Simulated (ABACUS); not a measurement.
Geometry relaxation of GaP (part 1 of 3)

- system: GaP (F-43m, 2 atoms in the cell)
- method: Kohn-Sham DFT of a periodic cell, SCAN, SG15 ONCV 1.2 PBE, no spin polarisation (ABACUS 3.10.1)

The structure derives from an entry of the Crystallography Open Database.

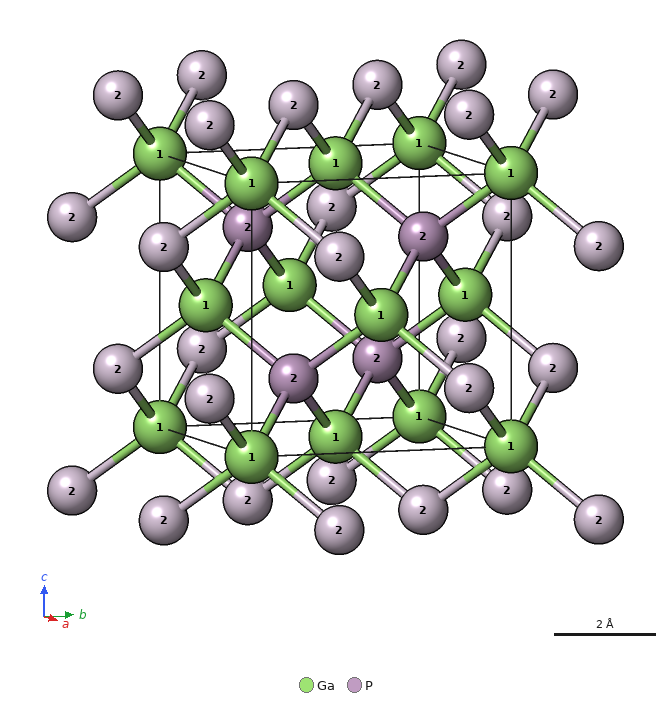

Figure 1. The starting structure (ball-and-stick view of the cell 4 times as large as that of the calculation, set on its symmetry axes, seen slightly off an axis; neighbours outside the cell are drawn fainter; atoms are numbered from 1 in the order of the input).

Results in brief:

```json
{"quantity": "outcome", "value": "converged"}
{"quantity": "space group (tolerance 0.01 Å)", "value": "F-43m (216)"}
{"quantity": "electrons treated", "value": "18"}
{"quantity": "free energy", "value": "−1952.9605 eV"}
{"quantity": "Fermi energy", "value": "8.405 eV"}
{"quantity": "pressure", "value": "0.04 GPa"}
{"quantity": "final volume", "value": "40.36 Å³"}
{"quantity": "largest force (length of the vector) at the end", "value": "under 0.001 eV/Å"}
{"quantity": "final cell", "value": "a = 3.850 Å, b = 3.850 Å, c = 3.850 Å, α = 60.00°, β = 60.00°, γ = 60.00°"}
{"quantity": "hardware", "value": "4 threads of Intel Xeon (Sapphire Rapids), 16 GiB of memory available, shared host"}
```

Points of doubt noted for this run: home made orbitals.

Input:
```
INPUT_PARAMETERS
suffix              GaP
calculation         cell-relax
basis_type          lcao
pseudo_dir          ./
orbital_dir         ./
latname             fcc
symmetry            1
dft_functional      scan
ecutwfc             100
pseudo_rcut         10
nspin               1
nbands              13
ks_solver           genelpa
smearing_method     fd
smearing_sigma      0.00367493
scf_thr             1e-07
scf_nmax            100
mixing_type         broyden
mixing_beta         0.7
cal_force           1
cal_stress          1
mixing_tau          1
out_mul             1
relax_nmax          60
force_thr_ev        0.01
relax_method        cg
out_stru            1
stress_thr          1
```

File STRU:
```
ATOMIC_SPECIES
Ga 69.7230 Ga_ONCV_PBE-1.2.upf
P 30.9738 P_ONCV_PBE-1.2.upf

NUMERICAL_ORBITAL
Ga_confined-atom_8au_2s2p2d.orb
P_confined-atom_7au_2s2p1d.orb

LATTICE_CONSTANT
10.2999522423

ATOMIC_POSITIONS
Direct

Ga
0.0
1
0.0000000000 0.0000000000 0.0000000000 1 1 1

P
0.0
1
0.2500000000 0.2500000000 0.2500000000 1 1 1
```

File KPT:
```
K_POINTS
0
Gamma
6 6 6 0 0 0
```

Launch command:
```bash
OMP_NUM_THREADS=1 mpirun -np 4 abacus > log
```

Output:
```
ABACUS v3.10.1

               Atomic-orbital Based Ab-initio Computation at UStc

 ------------------------------------------------------------------------------------

 READING GENERAL INFORMATION
                           global_out_dir = OUT.GaP/
                           global_in_card = INPUT
                               pseudo_dir = ./
                              orbital_dir = ./
                                    DSIZE = 4
                                    GSIZE = 1

 READING UNITCELL INFORMATION
                                    ntype = 2
                  lattice constant (Bohr) = 10.3
              lattice constant (Angstrom) = 5.4505

 READING ATOM TYPE 1
                               atom label = Ga
                      L=0, number of zeta = 2
                      L=1, number of zeta = 2
                      L=2, number of zeta = 2
             number of atom for this type = 1

 READING ATOM TYPE 2
                               atom label = P
                      L=0, number of zeta = 2
                      L=1, number of zeta = 2
                      L=2, number of zeta = 1
             number of atom for this type = 1

                        TOTAL ATOM NUMBER = 2
DIRECT COORDINATES
    atom                   x                   y                   z     mag                  vx                  vy                  vz
taud_Ga1            0.0000000000        0.0000000000        0.0000000000  0.0000        0.0000000000        0.0000000000        0.0000000000
taud_P1            0.2500000000        0.2500000000        0.2500000000  0.0000        0.0000000000        0.0000000000        0.0000000000

                          Volume (Bohr^3) = 273.178
                             Volume (A^3) = 40.4807

 Lattice vectors: (Cartesian coordinate: in unit of a_0)
                 -0.5                  +0                +0.5
                   +0                +0.5                +0.5
                 -0.5                +0.5                  +0
 Reciprocal vectors: (Cartesian coordinate: in unit of 2 pi/a_0)
                   -1                  -1                  +1
                   +1                  +1                  +1
                   -1                  +1                  -1
 The esolver type has been set to : ksdft_lcao

                PAO radial cut off (Bohr) = 10

 Read in pseudopotential file is Ga_ONCV_PBE-1.2.upf
                     pseudopotential type = NC
          exchange-correlation functional = PBE
                 nonlocal core correction = 0
                        valence electrons = 13
                                     lmax = 2
                           number of zeta = 0
                     number of projectors = 6
                           L of projector = 0
                           L of projector = 0
                           L of projector = 1
                           L of projector = 1
                           L of projector = 2
                           L of projector = 2
 XC functional updated to : scan
          exchange-correlation functional = SCAN
                PAO radial cut off (Bohr) = 10

 Read in pseudopotential file is P_ONCV_PBE-1.2.upf
                     pseudopotential type = NC
          exchange-correlation functional = PBE
                 nonlocal core correction = 0
                        valence electrons = 5
                                     lmax = 1
                           number of zeta = 0
                     number of projectors = 4
                           L of projector = 0
                           L of projector = 0
                           L of projector = 1
                           L of projector = 1
 XC functional updated to : scan
          exchange-correlation functional = SCAN
     initial pseudo atomic orbital number = 0

 SETUP THE ELECTRONS NUMBER
            electron number of element Ga = 13
      total electron number of element Ga = 13
             electron number of element P = 5
       total electron number of element P = 5
            AUTOSET number of electrons:  = 18
                           occupied bands = 9
                                   NLOCAL = 31
                                   NBANDS = 13
                                   NBANDS = 13
                                   NLOCAL = 31

%%%%%%%%%%%%%%%%%%%%%%%%%%%%%%%%%%%%%%%%%%%%%%%%%%%%%%%%%%%%%%%%%%%%%%%%%%%%%%%%%%%%%%%%%%%%%%%%%%%%%%%%%%
 Warning: the number of valence electrons in pseudopotential > 3 for Ga: [Ar] 3d10 4s2 4p1
 Pseudopotentials with additional electrons can yield (more) accurate outcomes, but may be less efficient.
 If you're confident that your chosen pseudopotential is appropriate, you can safely ignore this warning.
%%%%%%%%%%%%%%%%%%%%%%%%%%%%%%%%%%%%%%%%%%%%%%%%%%%%%%%%%%%%%%%%%%%%%%%%%%%%%%%%%%%%%%%%%%%%%%%%%%%%%%%%%%

 SETUP THE PLANE WAVE BASIS
 energy cutoff for charge/potential (unit:Ry) = 400
            fft grid for charge/potential = [ 48, 48, 48 ]
                        fft grid division = [ 4, 4, 4 ]
        big fft grid for charge/potential = [ 12, 12, 12 ]
                                     nbxx = 432
                                     nrxx = 27648

 SETUP PLANE WAVES FOR CHARGE/POTENTIAL
                    number of plane waves = 36685
                         number of sticks = 1459

 PARALLEL PW FOR CHARGE/POTENTIAL
     PROC   COLUMNS(POT)             PW
        1            365           9172
        2            365           9172
        3            364           9170
        4            365           9171
 --------------- sum -------------------
        4           1459          36685
                            number of |g| = 358
                                  max |g| = 1072
                                  min |g| = 0

----------- Double Check Mixing Parameters Begin ------------
mixing_type: broyden
mixing_beta: 0.7
mixing_gg0: 1
mixing_gg0_min: 0.1
mixing_ndim: 8
----------- Double Check Mixing Parameters End ------------

 LATTICE VECTORS: (CARTESIAN COORDINATE: IN UNIT OF A0)
                 -0.5                  +0                +0.5
                   +0                +0.5                +0.5
                 -0.5                +0.5                  +0
                       right hand lattice = 1
                                   NORM_A = 0.707107
                                   NORM_B = 0.707107
                                   NORM_C = 0.707107
                           ALPHA (DEGREE) = 60
                           BETA  (DEGREE) = 60
                           GAMMA (DEGREE) = 60

 The lattice vectors have been changed (STRU_SIMPLE.cif)

(for optimal symmetric configuration:)
                             BRAVAIS TYPE = 3
                     BRAVAIS LATTICE NAME = 03. Cubic F (face-centered)
                                    ibrav = 3
                                    IBRAV = 3
                                  BRAVAIS = FACE CENTERED CUBIC
                       LATTICE CONSTANT A = 1
Original cell was already a primitive cell.
                        ROTATION MATRICES = 48
              PURE POINT GROUP OPERATIONS = 24
                   SPACE GROUP OPERATIONS = 24
                                       C2 = 3
                                       C3 = 8
                                       C4 = 0
                                       C6 = 0
                                       S1 = 6
                                       S3 = 0
                                       S4 = 6
                                       S6 = 0
                              POINT GROUP = T_d
                                       C2 = 3
                                       C3 = 8
                                       C4 = 0
                                       C6 = 0
                                       S1 = 6
                                       S3 = 0
                                       S4 = 6
                                       S6 = 0
               POINT GROUP IN SPACE GROUP = T_d

 SETUP K-POINTS
                                    nspin = 1
                   Input type of k points = Monkhorst-Pack(Gamma)
                                   nkstot = 216
                       right hand lattice = 1
(for reciprocal lattice: )
                             BRAVAIS TYPE = 2
                     BRAVAIS LATTICE NAME = 02. Cubic I (body-centered)
                                    ibrav = 2
                       right hand lattice = 1
(for k-lattice: )
                             BRAVAIS TYPE = 2
                     BRAVAIS LATTICE NAME = 02. Cubic I (body-centered)
                                    ibrav = 2
                       right hand lattice = 1
                        ROTATION MATRICES = 48
                               nkstot_ibz = 16
K-POINTS REDUCTION ACCORDING TO SYMMETRY
     IBZ    DIRECT_X    DIRECT_Y    DIRECT_Z  WEIGHT  ibz2bz
       1  0.00000000  0.00000000  0.00000000  0.0046       0
       2  0.16666667  0.16666667  0.16666667  0.0370       1
       3  0.33333333  0.33333333  0.33333333  0.0370       2
       4  0.50000000  0.50000000  0.50000000  0.0185       3
       5  0.16666667  0.16666667  0.00000000  0.0278       7
       6  0.33333333  0.33333333  0.16666667  0.1111       8
       7  0.50000000  0.50000000  0.33333333  0.1111       9
       8  0.50000000  0.33333333  0.33333333  0.1111      10
       9  0.33333333  0.16666667  0.16666667  0.0556      11
      10  0.33333333  0.33333333  0.00000000  0.0278      14
      11  0.50000000  0.50000000  0.16666667  0.1111      15
      12 -0.33333333  0.33333333  0.33333333  0.0556      16
      13  0.50000000  0.50000000  0.00000000  0.0139      21
      14  0.50000000  0.33333333  0.16666667  0.1111      51
      15  0.50000000  0.33333333 -0.33333333  0.1111      52
      16  0.50000000  0.33333333 -0.16666667  0.0556      58

                               nkstot now = 16
[... K-POINTS DIRECT COORDINATES: 16 rows ...]

           k-point number in this process = 16
       minimum distributed K point number = 16
[... stars of the k points ...]

[... K-POINTS CARTESIAN COORDINATES: 16 rows ...]

[... K-POINTS DIRECT COORDINATES: 16 rows ...]

 SETUP PLANE WAVES FOR WAVE FUNCTIONS
     energy cutoff for wavefunc (unit:Ry) = 100
              fft grid for wave functions = [ 48, 48, 48 ]
                    number of plane waves = 5817
                         number of sticks = 433

 PARALLEL PW FOR WAVE FUNCTIONS
     PROC   COLUMNS(POT)             PW
        1            107           1455
        2            109           1454
        3            108           1454
        4            109           1454
 --------------- sum -------------------
        4            433           5817

 SET NONLOCAL PSEUDOPOTENTIAL PROJECTORS
 SET NONLOCAL PSEUDOPOTENTIAL PROJECTORS
 max number of nonlocal projetors among all species is 6

 -------------------------------------------
 STEP OF RELAXATION : 1
 -------------------------------------------

 SETUP SEARCHING RADIUS FOR PROGRAM TO SEARCH ADJACENT ATOMS
                  longest orb rcut (Bohr) = 8
   longest nonlocal projector rcut (Bohr) = 2.64
                     search radius (Bohr) = 21.3
              searching radius is (Bohr)) = 21.3
         searching radius unit is (Bohr)) = 10.3
                         PeriodicBoundary = 1
                        Radius(unit:lat0) = 2.07
                                   glayer = [ 5, 5, 5 ]
                             glayer_minus = [ 4, 4, 4 ]

Find the coordinate range of the input atom(unit:lat0).
                                  min_tau = [ -4.25, -4, -4 ]
                                  max_tau = [ 4, 4.25, 4.25 ]
                                BoxNumber = [ 9, 9, 9 ]

 SETUP EXTENDED REAL SPACE GRID FOR GRID INTEGRATION
                          real space grid = [ 48, 48, 48 ]
                 big cell numbers in grid = [ 12, 12, 12 ]
             meshcell numbers in big cell = [ 4, 4, 4 ]
                        extended fft grid = [ 17, 17, 17 ]
                dimension of extened grid = [ 47, 47, 47 ]
                            UnitCellTotal = 125
              Atom number in sub-FFT-grid = 2
    Local orbitals number in sub-FFT-grid = 31
                                ParaV.nnr = 20836
                                 init_chg = atomic

 LCAO ALGORITHM --------------- ION=   1  ELEC=   1--------------------------------

 Density error is 0.0625512758018
----------------------------------------------------------
     Energy           Rydberg                 eV
----------------------------------------------------------
 E_KohnSham     -143.3411213195      -1950.2560076543
 E_Harris       -144.0162324365      -1959.4413656289
 E_Fermi        0.5975033679         8.1294503773
----------------------------------------------------------

 LCAO ALGORITHM --------------- ION=   1  ELEC=   2--------------------------------

 Density error is 0.0200546160378
----------------------------------------------------------
     Energy           Rydberg                 eV
----------------------------------------------------------
 E_KohnSham     -143.5410950121      -1952.9767893233
 E_Harris       -142.6184682331      -1940.4238080024
 E_Fermi        0.6062595855         8.2485848295
----------------------------------------------------------

 LCAO ALGORITHM --------------- ION=   1  ELEC=   3--------------------------------

 Density error is 0.00908976166788
----------------------------------------------------------
     Energy           Rydberg                 eV
----------------------------------------------------------
 E_KohnSham     -143.5395185688      -1952.9553407129
 E_Harris       -143.2779738898      -1949.3968427968
 E_Fermi        0.6090735209         8.2868703853
----------------------------------------------------------

 LCAO ALGORITHM --------------- ION=   1  ELEC=   4--------------------------------

 Density error is 0.0041133029028
----------------------------------------------------------
     Energy           Rydberg                 eV
----------------------------------------------------------
 E_KohnSham     -143.5398993731      -1952.9605218205
 E_Harris       -143.6409686879      -1954.3356403945
 E_Fermi        0.6132673909         8.3439309137
----------------------------------------------------------

 LCAO ALGORITHM --------------- ION=   1  ELEC=   5--------------------------------

 Density error is 0.00215615848933
----------------------------------------------------------
     Energy           Rydberg                 eV
----------------------------------------------------------
 E_KohnSham     -143.5398816027      -1952.9602800423
 E_Harris       -143.5900880825      -1953.6433742432
 E_Fermi        0.6141291977         8.3556563972
----------------------------------------------------------

 LCAO ALGORITHM --------------- ION=   1  ELEC=   6--------------------------------

 Density error is 0.000478067444482
----------------------------------------------------------
     Energy           Rydberg                 eV
----------------------------------------------------------
 E_KohnSham     -143.5398870175      -1952.9603537141
 E_Harris       -143.5531904749      -1953.1413565374
 E_Fermi        0.6142699418         8.3575713183
----------------------------------------------------------

 LCAO ALGORITHM --------------- ION=   1  ELEC=   7--------------------------------

 Density error is 7.95238957974e-05
----------------------------------------------------------
     Energy           Rydberg                 eV
```
